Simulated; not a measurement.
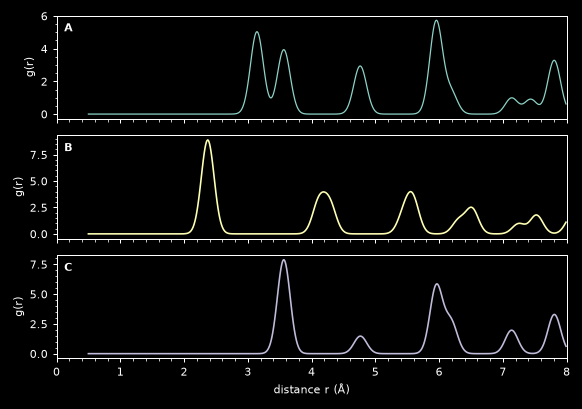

Partial pair correlation functions g(r) computed from the static structure of PtS₂, each distance broadened by a Gaussian of σ = 0.10 Å. Basis of the simulation: the end point of a relaxation with DFT PBEsol, scalar-relativistic, plane waves, PAW.

```cif
data_structure
_symmetry_space_group_name_H-M 'P 1'
_symmetry_Int_Tables_number 1
_cell_length_a 3.5716
_cell_length_b 3.5716
_cell_length_c 4.7672
_cell_angle_alpha 90.000
_cell_angle_beta 90.000
_cell_angle_gamma 120.000
_cell_volume 52.66
loop_
_atom_site_label
_atom_site_type_symbol
_atom_site_fract_x
_atom_site_fract_y
_atom_site_fract_z
_atom_site_occupancy
Pt1 Pt 0.00000 0.00000 0.00000 1
S1 S 0.33333 0.66667 0.25102 1
S2 S 0.66667 0.33333 0.74898 1
```

The panels are unlabelled. Name the pair for each.

panel A is S–S (first distance 3.14–3.16 Å); panel B is Pt–S (first distance 2.38 Å); panel C is Pt–Pt (first distance 3.57 Å).

Give the first two coordination shells of each pair (distances closer than 0.12 Å counted as one shell; neighbours averaged over all atoms of the first element).

| pair | first shell (Å) | neighbours in it | second shell (Å) | neighbours in the second |
| --- | --- | --- | --- | --- |
| S–S | 3.14–3.16 | 6 S per S | 3.57 | 6 |
| Pt–S | 2.38 | 6 S per Pt | 4.12 | 6 |
| Pt–Pt | 3.57 | 6 Pt per Pt | 4.77 | 2 |

Timing: the PBEsol elastic-constant run behind this (3 atoms in its input) took 5.1 min of wall time on one thread of Arm Neoverse V2, with a peak memory of 0.56 GiB. The command was `dft run input.yaml --threads 1 --pin off --max-ram 4096MiB --backend cpu --events-out ev --progress --plain --runs-dir out`. The host was shared, so the time is rough. The program was a development build.
